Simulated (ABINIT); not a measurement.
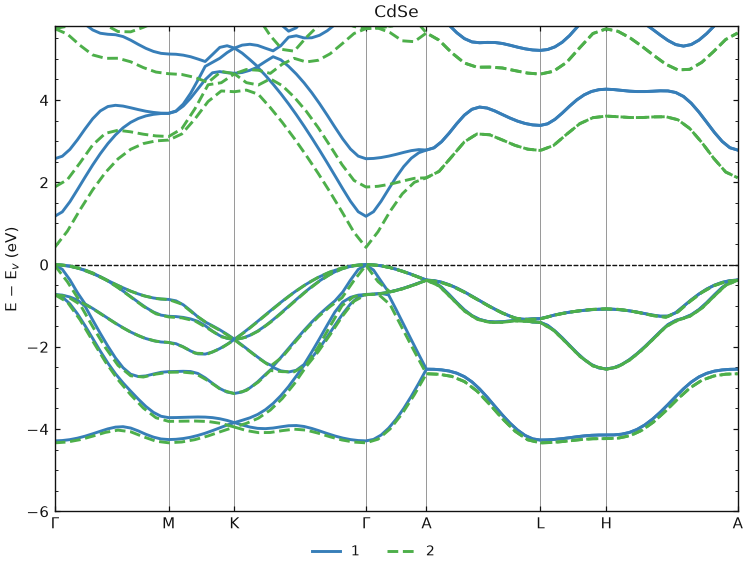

Band structures of wurtzite CdSe, space group P6_3mc, 4 atoms in the cell (a = 4.300 Å, c = 7.020 Å (hexagonal axes)), by two methods on the same cell. Each is counted from its own valence-band top.

> Which curve is which? The methods: r2SCAN, LDA.

1 is r2SCAN; 2 is LDA. r2SCAN gives a gap of 1.17 eV along the path and LDA gives a gap of 0.42 eV along the path.

Settings. r2SCAN: JTH PAW PBE v2.0, no spin polarisation, no spin-orbit coupling, 7×7×4 k mesh, 707 eV cutoff, Fermi-Dirac smearing of 0.05 eV (ABINIT 10.8.3 (patched build)). LDA: JTH PAW LDA v2.0, no spin polarisation, no spin-orbit coupling, 7×7×4 k mesh, 463 eV cutoff, Fermi-Dirac smearing of 0.05 eV (ABINIT).

Spin-orbit coupling is left out, which matters for Se. LDA, GGA and most meta-GGA functionals understate gaps. r2SCAN: the PAW data sets were made with another functional.

Time and hardware: of two timed runs behind this (inputs of 4 atoms), the shorter took 4.4 min of wall time and the longer 46 min, on one thread of Arm Neoverse V1 or Arm Neoverse V2. Of these: r2SCAN band structure, 46 min. Launch command: `abinit run.abi > log 2>&1`. The hosts were shared with other jobs.
